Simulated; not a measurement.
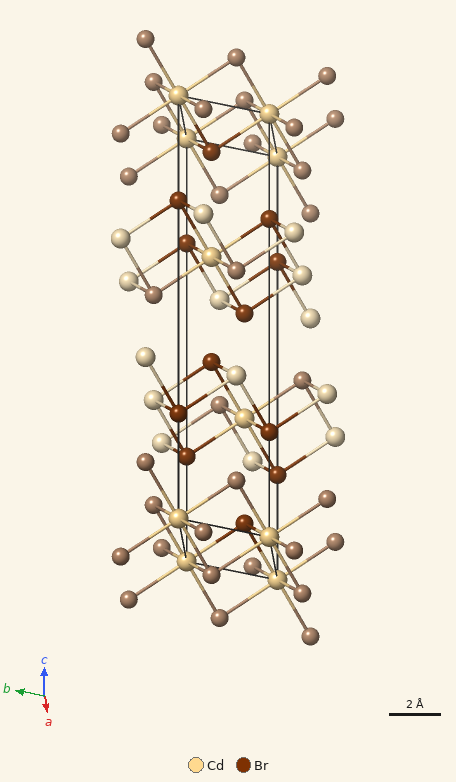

*The input geometry (ball-and-stick view of the cell 3 times as large as that of the calculation, set on its symmetry axes, seen at an oblique angle; neighbours outside the cell are drawn fainter).*

Near neighbours in the crystal (not all of them lie inside the picture): Cd has 6 Br at 2.77 Å; Br has 3 Cd at 2.77 Å.

## Phonon calculation of CdBr₂

- system: CdBr₂ (3 atoms in the cell)
- method: DFT, r2SCAN, PAW with the program's default frozen-core files, scalar-relativistic; harmonic phonons by finite displacements, no spin polarisation

The structure derives from an entry of the Crystallography Open Database. It belongs to a series of runs on one base structure; here: zone-centre phonons by PAW under 2 GPa.

Input:
```yaml
crystal:
  lattice:
    - [1.97462244753, 1.14004880163, 6.13194286607]
    - [-1.97462244753, 1.14004880163, 6.13194286607]
    - [0.0, -2.28009760326, 6.13194286607]
  atoms:
    - { symbol: Cd, position: [0.0, 0.0, 0.0] }
    - { symbol: Br, position: [0.248136339351, 0.248136339351, 0.248136339351] }
    - { symbol: Br, position: [0.751863660649, 0.751863660649, 0.751863660649] }
kpoints:
  mp_grid: { grid: [6, 6, 6] }
scf:
  occupations: { method: fixed }
hamiltonian:
  xc: r2scan
  pseudopotentials: { kind: paw }
phonons:
  supercell: [1, 1, 1]
```

Run on 1 thread of Arm Neoverse V1, 24 GiB of memory available, shared host.

Run as:
```bash
dft run input.yaml --threads 1 --pin off --max-ram 3072MiB --backend cpu --events-out ev --progress --plain --runs-dir out
```

What the program printed:
```
Engine: dft, aarch64-unknown-linux-gnu
Pseudopotentials: kind: paw
Pseudopotential: Cd, paw, valence charge 20, recommended cutoff 500 eV (meta_gga), Cd.paw
Pseudopotential: Br, paw, valence charge 7, recommended cutoff 500 eV (meta_gga), Br.paw
Functional definition: r2SCAN
  parameter k0 = 0.174
  parameter k1 = 0.065
  parameter a1 = 4.9479
  exchange = r2scan_x(k0 = k0, k1 = k1, a1 = a1)
  correlation = r2scan_c
Crystal: 3 atoms, lattice volume = 82.824 Å³
Basis set: ecut = 500 eV, 2093 PW (Γ), exchange–correlation on 240×240×240 points (125 copies of the dense FFT grid, shifted against one another)
Bands: 21, of which v1, the nominal top of the filled ones, is band 17 counted from 1 (16 counted from 0)
Symmetry: 12 space group operations
k-points: 32 of 216
Non-local potential: Cd, projectors of the file, l = 0: 3, l = 1: 2, l = 2: 2, l = 3: 1
Non-local potential: Br, projectors of the file, l = 0: 2, l = 1: 2, l = 2: 2
PAW form: soft (Blöchl's): semilocal exchange-correlation on the pseudo side does not see the compensation charge
PAW frozen core: Cd, regenerated for the run's functional (the file was generated under x = pbe(κ = 0.804, μ = 0.2195149727645171), c = pbe(β = 0.06672455060314922))
PAW frozen core: Br, regenerated for the run's functional (the file was generated under x = pbe(κ = 0.804, μ = 0.2195149727645171), c = pbe(β = 0.06672455060314922))
PAW one-centre angular grid: Cd, 590 points (default); XC on 160 Gauss nodes
PAW one-centre angular grid: Br, 302 points (default); XC on 160 Gauss nodes
Initial density: superposition of atomic densities (neutral atoms: chi_scale 0, normalization atom), corrected by the library's trained network
Initial wavefunctions: pseudopotential atomic-orbital guess
Functional: x = r2scan, c = r2scan; τ floored in thin density (d = 2e-4 eV/Å³)
SCF iter   1: F=—  HF=-13857.042386 eV  |F-HF|=—  |Δ(HF+E_count)|=         —  Δρ=4.98e-3  dr2=2.26e-2  dr2_τ=1.99e-2  ethr=1.77e-3  ⟨swp⟩=5.1  Hψ=2745  notcnv=0  defer=64
preconditioner: auto → Resta (q_TF=auto, 2.352 Å⁻¹)  ε∞=3.6  [insulator: Δε(μ)=3.445 eV  Ē_g=12.950 eV  n_scr=22 (ndim 8)  ℏωp=20.8 eV  f_vac=0.062  ε∞_Penn≈3.6]
SCF iter   2: F=—  HF=-13857.052695 eV  |F-HF|=—  |Δ(HF+E_count)|=   1.03e-2  Δρ=2.76e-3  dr2=5.81e-3  dr2_τ=6.37e-4  ethr=6.64e-5  ⟨swp⟩=2.1  Hψ=1388  notcnv=0  defer=64
SCF iter   3: F=—  HF=-13857.053320 eV  |F-HF|=—  |Δ(HF+E_count)|=   6.25e-4  Δρ=3.56e-4  dr2=1.09e-4  dr2_τ=1.07e-5  ethr=1.71e-5  ⟨swp⟩=2.2  Hψ=957  notcnv=0  defer=64
SCF iter   4: F=—  HF=-13857.053372 eV  |F-HF|=—  |Δ(HF+E_count)|=   5.18e-5  Δρ=7.91e-5  dr2=4.83e-6  dr2_τ=3.78e-7  ethr=3.22e-7  ⟨swp⟩=2.1  Hψ=1248  notcnv=0  defer=64
SCF iter   5: F=—  HF=-13857.053359 eV  |F-HF|=—  |Δ(HF+E_count)|=   1.29e-5  Δρ=3.01e-5  dr2=5.43e-7  dr2_τ=2.57e-8  ethr=1.42e-8  ⟨swp⟩=2.0  Hψ=1060  notcnv=0  defer=34
SCF iter   6: F=—  HF=-13857.053251 eV  |F-HF|=—  |Δ(HF+E_count)|=   1.07e-4  Δρ=8.41e-6  dr2=6.83e-8  dr2_τ=6.96e-9  ethr=1.60e-9  ⟨swp⟩=2.8  Hψ=1480  notcnv=0
SCF iter   7: F=—  HF=-13857.053251 eV  |F-HF|=—  |Δ(HF+E_count)|=   1.61e-8  Δρ=2.38e-6  dr2=6.27e-9  dr2_τ=2.10e-10  ethr=2.01e-10  ⟨swp⟩=2.0  Hψ=1013  notcnv=0
SCF iter   8: F=—  HF=-13857.053251 eV  |F-HF|=—  |Δ(HF+E_count)|=   7.95e-9  Δρ=4.19e-7  dr2=1.58e-10  dr2_τ=1.47e-11  ethr=1.85e-11  ⟨swp⟩=2.0  Hψ=898  notcnv=0
SCF iter   9: F=-13857.053251 eV  HF=-13857.053251 eV  |F-HF|=3.64e-12  |Δ(HF+E_count)|=  2.15e-10  Δρ=5.95e-8  dr2=2.59e-12  dr2_τ=2.05e-13  ethr=1.00e-12  ⟨swp⟩=7.1  Hψ=3463  notcnv=0
SCF 1 converged in 9 iterations: F = -13857.053251 eV  dr2 = 2.59e-12
  greatest PAW one-centre occupation: 1.002 electrons in one spin orbital (limit 2), on the Cd atom at site 0 (counted from 0), in its partial waves of l = 1
Initial density: handed on by an earlier stage of this run
Initial wavefunctions: those handed on with the density
iter 1 solved again at ethr=1.00e-12 eV; its pass at ethr=3.10e-3 eV (dr2=2.04e-11 eV) is discarded
SCF iter   1: F=—  HF=-13857.053251 eV  |F-HF|=—  |Δ(HF+E_count)|=         —  Δρ=5.96e-8  dr2=2.58e-12  dr2_τ=2.14e-13  ethr=1.00e-12  ⟨swp⟩=2.0  Hψ=3168  notcnv=0
preconditioner: auto → Resta (q_TF=auto, 2.352 Å⁻¹)  ε∞=3.6  [insulator: Δε(μ)=3.430 eV  Ē_g=12.934 eV  n_scr=22 (ndim 8)  ℏωp=20.8 eV  f_vac=0.063  ε∞_Penn≈3.6]
SCF iter   2: F=-13857.053251 eV  HF=-13857.053251 eV  |F-HF|=3.64e-12  |Δ(HF+E_count)|=  1.09e-11  Δρ=3.73e-8  dr2=1.13e-12  dr2_τ=5.42e-14  ethr=1.00e-12  ⟨swp⟩=4.0  Hψ=1913  notcnv=0
SCF 2 converged in 2 iterations: F = -13857.053251 eV  dr2 = 1.13e-12
Symmetry: 2 space group operations
k-points: 68 of 216 (time reversal used)
iter 1 solved again at ethr=1.52e-7 eV; its pass at ethr=3.10e-3 eV (dr2=5.18e-5 eV) is discarded
SCF iter   1: F=—  HF=-13857.053349 eV  |F-HF|=—  |Δ(HF+E_count)|=         —  Δρ=4.14e-5  dr2=2.85e-6  dr2_τ=1.36e-7  ethr=1.52e-7  ⟨swp⟩=3.0  Hψ=7146  notcnv=0  defer=136
SCF iter   2: F=—  HF=-13857.053237 eV  |F-HF|=—  |Δ(HF+E_count)|=   1.12e-4  Δρ=1.98e-5  dr2=6.97e-7  dr2_τ=3.36e-8  ethr=8.37e-9  ⟨swp⟩=2.0  Hψ=2119  notcnv=0  defer=70
SCF iter   3: F=—  HF=-13857.053237 eV  |F-HF|=—  |Δ(HF+E_count)|=  9.19e-10  Δρ=6.99e-6  dr2=8.17e-8  dr2_τ=4.83e-9  ethr=2.05e-9  ⟨swp⟩=2.6  Hψ=2119  notcnv=0  defer=70
SCF iter   4: F=—  HF=-13857.053237 eV  |F-HF|=—  |Δ(HF+E_count)|=   7.71e-9  Δρ=1.77e-6  dr2=3.98e-9  dr2_τ=2.50e-10  ethr=2.40e-10  ⟨swp⟩=2.3  Hψ=2143  notcnv=0  defer=71
SCF iter   5: F=—  HF=-13857.053237 eV  |F-HF|=—  |Δ(HF+E_count)|=   1.98e-9  Δρ=4.86e-7  dr2=2.08e-10  dr2_τ=9.22e-12  ethr=1.17e-11  ⟨swp⟩=2.0  Hψ=2260  notcnv=0  defer=70
SCF iter   6: F=—  HF=-13857.053237 eV  |F-HF|=—  |Δ(HF+E_count)|=  1.66e-10  Δρ=2.37e-7  dr2=3.28e-11  dr2_τ=2.02e-12  ethr=1.00e-12  ⟨swp⟩=2.0  Hψ=2188  notcnv=0  defer=70
SCF iter   7: F=-13857.053237 eV  HF=-13857.053237 eV  |F-HF|=3.64e-12  |Δ(HF+E_count)|=  5.46e-12  Δρ=4.79e-8  dr2=1.59e-12  dr2_τ=1.29e-13  ethr=1.00e-12  ⟨swp⟩=6.7  Hψ=6913  notcnv=0
SCF 3 converged in 7 iterations: F = -13857.053237 eV  dr2 = 1.59e-12
iter 1 solved again at ethr=6.17e-9 eV; its pass at ethr=3.10e-3 eV (dr2=2.10e-6 eV) is discarded
SCF iter   1: F=—  HF=-13857.053242 eV  |F-HF|=—  |Δ(HF+E_count)|=         —  Δρ=3.10e-5  dr2=1.22e-6  dr2_τ=6.45e-8  ethr=6.17e-9  ⟨swp⟩=4.0  Hψ=7721  notcnv=0  defer=128
preconditioner: auto → Resta (q_TF=auto, 2.352 Å⁻¹)  ε∞=3.6  [insulator: Δε(μ)=3.432 eV  Ē_g=12.936 eV  n_scr=22 (ndim 8)  ℏωp=20.8 eV  f_vac=0.063  ε∞_Penn≈3.6]
SCF iter   2: F=—  HF=-13857.053242 eV  |F-HF|=—  |Δ(HF+E_count)|=   1.84e-7  Δρ=1.63e-5  dr2=3.17e-7  dr2_τ=1.20e-8  ethr=3.58e-9  ⟨swp⟩=2.5  Hψ=2074  notcnv=0  defer=128
SCF iter   3: F=—  HF=-13857.053242 eV  |F-HF|=—  |Δ(HF+E_count)|=   3.23e-8  Δρ=3.78e-6  dr2=1.94e-8  dr2_τ=7.40e-10  ethr=9.32e-10  ⟨swp⟩=2.2  Hψ=1929  notcnv=0  defer=128
SCF iter   4: F=—  HF=-13857.053242 eV  |F-HF|=—  |Δ(HF+E_count)|=   5.63e-9  Δρ=1.06e-6  dr2=1.33e-9  dr2_τ=1.06e-10  ethr=5.69e-11  ⟨swp⟩=2.4  Hψ=2213  notcnv=0  defer=128
SCF iter   5: F=—  HF=-13857.053242 eV  |F-HF|=—  |Δ(HF+E_count)|=  5.88e-10  Δρ=3.50e-7  dr2=9.08e-11  dr2_τ=5.97e-12  ethr=3.92e-12  ⟨swp⟩=2.0  Hψ=2297  notcnv=0  defer=128
SCF iter   6: F=—  HF=-13857.053242 eV  |F-HF|=—  |Δ(HF+E_count)|=  4.91e-11  Δρ=1.72e-7  dr2=1.78e-11  dr2_τ=9.63e-13  ethr=1.00e-12  ⟨swp⟩=2.0  Hψ=1768  notcnv=0  defer=128
SCF iter   7: F=-13857.053242 eV  HF=-13857.053242 eV  |F-HF|=3.64e-12  |Δ(HF+E_count)|=  3.64e-12  Δρ=3.62e-8  dr2=1.21e-12  dr2_τ=7.21e-14  ethr=1.00e-12  ⟨swp⟩=6.5  Hψ=6855  notcnv=0
SCF 4 converged in 7 iterations: F = -13857.053242 eV  dr2 = 1.21e-12
iter 1 solved again at ethr=1.20e-12 eV; its pass at ethr=3.10e-3 eV (dr2=4.07e-10 eV) is discarded
SCF iter   1: F=—  HF=-13857.053242 eV  |F-HF|=—  |Δ(HF+E_count)|=         —  Δρ=4.96e-7  dr2=9.83e-11  dr2_τ=5.18e-9  ethr=1.20e-12  ⟨swp⟩=3.2  Hψ=7653  notcnv=0  defer=71
preconditioner: auto → Resta (q_TF=auto, 2.352 Å⁻¹)  ε∞=3.6  [insulator: Δε(μ)=3.428 eV  Ē_g=12.932 eV  n_scr=22 (ndim 8)  ℏωp=20.8 eV  f_vac=0.063  ε∞_Penn≈3.6]
SCF iter   2: F=—  HF=-13857.053242 eV  |F-HF|=—  |Δ(HF+E_count)|=   1.26e-9  Δρ=2.50e-7  dr2=2.80e-11  dr2_τ=1.93e-12  ethr=1.00e-12  ⟨swp⟩=2.0  Hψ=2307  notcnv=0  defer=71
SCF iter   3: F=-13857.053242 eV  HF=-13857.053242 eV  |F-HF|=5.46e-12  |Δ(HF+E_count)|=  2.00e-11  Δρ=5.06e-8  dr2=1.83e-12  dr2_τ=2.83e-13  ethr=1.00e-12  ⟨swp⟩=5.0  Hψ=6908  notcnv=0
SCF 5 converged in 3 iterations: F = -13857.053242 eV  dr2 = 1.83e-12
SCF converged after 2 iterations
Free energy (F): -13857.053251 eV
Harris-Foulkes:  -13857.053251 eV  (|F-HF|=3.64e-12)
Internal energy: -13857.053251 eV  (E = F + TS)
E sigma→0 (E₀):  -13857.053251 eV
Fermi energy:    4.466282 eV
--- Per-component energies (eV) ---
  E_band       = -584.464453
  E_kinetic    = 774.085092
  E_local      = -5042.215383  (includes V_loc(G=0)·N_el)
  E_nonlocal   = 176.523412
  E_hartree    = 2269.135334
  E_xc         = -669.609850
  E_vxc        = -473.878801  (∫ρ·V_xc dr)
  E_paw        = -8648.479918  (= ΣΔE_a)
  E_vpaw       = -585.541933  (= ΣTr[D̂ρ^β])
  E_aug_tail   = 0.000006  (compensation charges beyond the density's cutoff)
  E_vtau       = 28.292484  (kinetic-family band-sum trace: ∫τ·v_τ [+ j·A + Jᵃ·Aᵃ] dr)
  E_ewald      = -2715.610785
  E_core_change = -0.881158  (= ΣΔE_core)
  E_smearing   = -0.000000  (= −TS)
  E_closure    = -0.000000  (closes the sum)
  Σ components = -13857.053251   (vs F -13857.053251, Δ=0.00e0)
--- Forces (eV/Å), atoms counted from 1 ---
  atom   1  Cd     0.00000000     0.00000000     0.00000000
  atom   2  Br     0.00000000     0.00000000     0.00011546
  atom   3  Br     0.00000000    -0.00000000    -0.00011546
  max |Σ_I F_I| component: 0.00e0 eV/Å
--- Band table (eV; the first three rows and the last of 32) ---
  k-point 0: bands = ["-99.1288", "-59.3065", "-59.3065", "-59.3007", "-10.0181", "-9.3047", "-2.8809", "-2.8809", "-2.7430", "-2.5604", "-2.5604", "0.8163", "3.9378", "3.9378", "4.2016", "4.2016", "4.2624", "7.8964", "10.3593", "13.0819", "13.0819"]
  k-point 1: bands = ["-99.1288", "-59.3067", "-59.3066", "-59.3007", "-9.8921", "-9.3008", "-2.8454", "-2.8180", "-2.6831", "-2.5771", "-2.5587", "0.9560", "3.0028", "3.4447", "3.6965", "4.1339", "4.2699", "8.8355", "11.2344", "12.2283", "13.5484"]
  k-point 2: bands = ["-99.1288", "-59.3072", "-59.3067", "-59.3007", "-9.6118", "-9.3011", "-2.8113", "-2.7466", "-2.6054", "-2.5199", "-2.5106", "1.1023", "1.9646", "2.4936", "3.2465", "3.9182", "4.0079", "9.2949", "11.5103", "13.2072", "14.0293"]
  k-point 31: bands = ["-99.1288", "-59.3065", "-59.3065", "-59.3007", "-9.7942", "-9.5721", "-2.8780", "-2.8780", "-2.7043", "-2.5601", "-2.5601", "1.6252", "2.7564", "3.7552", "3.7552", "4.3761", "4.3761", "9.2688", "10.4941", "13.4161", "13.4161"]
--- Phonons: 3 displaced members + reference (amplitude 0.0025 Å, Σ member SCF iterations 17) ---
  symmetry images taken by strict's conditions (phonons.symmetry_images: auto; settled by no image being taken that strict refuses)
  ASR residual: 9.618e-4 → 0.000e0 eV/Å²; symmetrization residual: 1.349e-4 eV/Å²
  largest component of a force at the reference: 1.2e-4 eV/Å
  ASR residual per site (eV/Å²): 9.62e-4 1.21e-4 1.21e-4
  Γ frequencies (cm⁻¹): 0.00 0.00 0.00 85.16 85.16 117.83 117.83 156.91 166.96
  density of states and harmonic sums: on the 18×18×18 q-mesh, interpolated from the force constants of a 1×1×1 supercell (no non-analytic term)
  largest difference from the sums on the solved wave vectors: F 6.60e-1 eV, S 9.18e-4 and C_V 2.58e-4 eV/K
  zero-point energy: 0.054134 eV/cell   skipped modes (ω ≤ 0): 3   left out of the sums: 5.72e-5 of the cell's modes: C_V's classical limit lies that fraction below 3 k_B per atom; for a crystal, a wire or a layer, F and S can be off by more, and a phonons.interpolated_qmesh denser along its periods is the remedy for the sampling
```

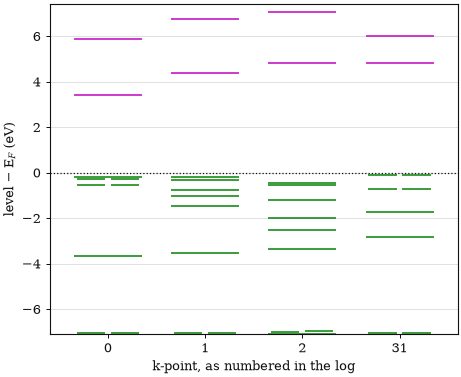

*Kohn–Sham levels near the Fermi level (dotted) at the few k-points that the log prints; levels within 0.02 eV of each other stand side by side.*

Among these points the highest filled and lowest empty levels are 3.52 eV apart; the gap on the full mesh, 3.43 eV, has an edge at a point that isn't printed.

Summary:

- outcome: converged
- space group (tolerance 0.01 Å): R-3m (166)
- electrons treated: 34
- free energy: −13857.0533 eV
- Fermi energy: 4.466 eV
- gap on the k-point mesh: 3.43 eV
- largest force (length of the vector): under 0.001 eV/Å
- wall time: 1.8 min
- peak memory: 1.4 GiB
